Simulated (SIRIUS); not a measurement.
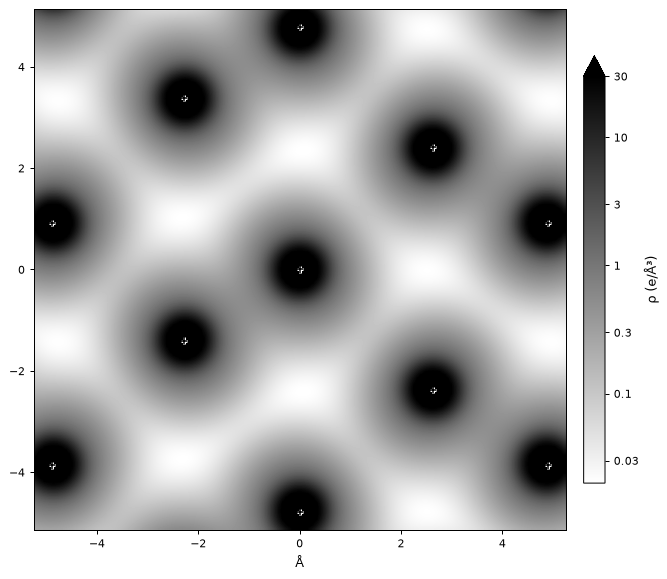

The total electron density on a plane through atoms (crosses mark nuclei in the plane).

These are results of Kohn-Sham DFT of a periodic cell, PBEsol, all-electron FP-LAPW in SIRIUS, not measurements.

Candidates:
A. Ge, a = 4.00 Å, b = 4.00 Å, c = 6.60 Å, α = 90.00°, β = 90.00°, γ = 120.00°. Space group P1; a cell that goes back to a database of computed crystals (as listed there, or changed since), not necessarily the ambient phase; not relaxed (largest force 0.6 eV/Å).
B. I, a = 4.35 Å, b = 4.35 Å, c = 9.79 Å, α = 90.00°, β = 90.00°, γ = 113.24°. Space group P1; not relaxed (largest force 0.8 eV/Å).
C. ZrS2, a = 3.69 Å, b = 3.69 Å, c = 6.04 Å, α = 90.00°, β = 90.00°, γ = 120.00°. Space group P-3m1; a cell that goes back to a database of computed crystals (as listed there, or changed since), not necessarily the ambient phase.

Q: Which candidate gave the map?

A: Candidate B: I on the (11̄0) plane of the conventional cell, which holds I. I–I (2.67 Å): ρ at the midpoint is about 0.52 e/Å³.

Timing: 3 timed runs behind this (PBEsol single point; inputs of 3 to 4 atoms) took 4.1 to 31 min of wall time each, on one thread of Arm Neoverse V2 or Intel Xeon at 2.5 GHz (Skylake/Cascade Lake). The hosts were shared with other jobs, which can slow a run.
